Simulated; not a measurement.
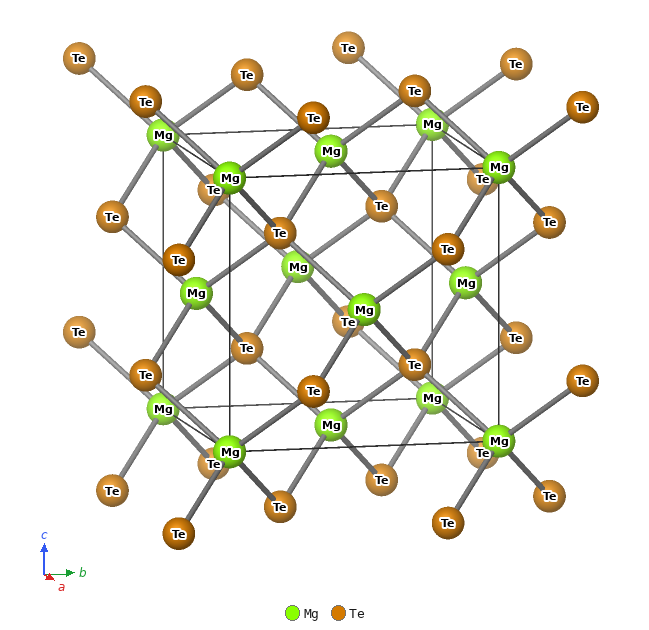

Ball-and-stick drawing of the structure, looking slightly off an axis. The conventional unit cell is outlined; an atom on or near a face, edge or corner is repeated at each equivalent position. Some atoms of the next cells are drawn as well.

Bond cut-offs: Mg–Te up to 3.53 Å (cut-off distances).

The composition is MgTe.

Which known structure type is this?

Zinc blende (sphalerite type).

What is the coordination of Mg?

Each Mg has four Te in a tetrahedral arrangement.

What lies around Te?

Four Mg in a tetrahedral arrangement.

Does the bonding give isolated units, chains, sheets or a framework?

The bonds build a three-dimensional framework.

The cell started as a structure listed in the Materials Project. Earlier steps of the study may have refined or changed the cell and positions. It was run through an electronic-structure code as a DFT input.

A run of the PBE single point behind this (2 atoms in its input) took 1.1 s of wall time on 2 threads of Arm Neoverse V1, with a peak memory of 0.31 GiB. The host was shared, so the time is rough. The program was a development build.
